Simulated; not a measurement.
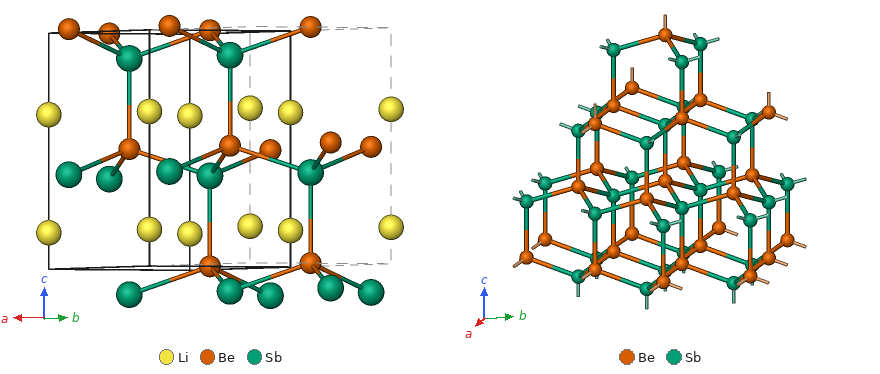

Left: the structure. Right: its underlying net. Nodes are coloured by element. Short stubs are edges that leave the cut-out.

LiBeSb (space group P6_3mc, No. 186). Coordinates: the geometry relaxed with DFT, r2SCAN, plane waves, PAW.

Bonds are taken as Be–Sb below 2.9 Å; Li is left out of the net, as the electropositive filling of the structure. Simplification: prune 0- and 1-connected atoms, fold 2-connected ones into links.

The result is a uninodal 4-connected, three-periodic net: Be and Sb are 4-connected nodes. It is the lon net, known from lonsdaleite, wurtzite and tridymite. It is a single net, without interpenetration.

| node | links | point symbol | coordination sequence |
| --- | --- | --- | --- |
| Be and Sb | 4 | 6^6 | 4 12 25 44 67 96 |

Time and hardware: the r2SCAN relaxation behind this (6 atoms in its input) took 23 s of wall time on 2 threads of AMD EPYC 7R13 (Zen 3). The host was shared with other jobs. The program was a development build.
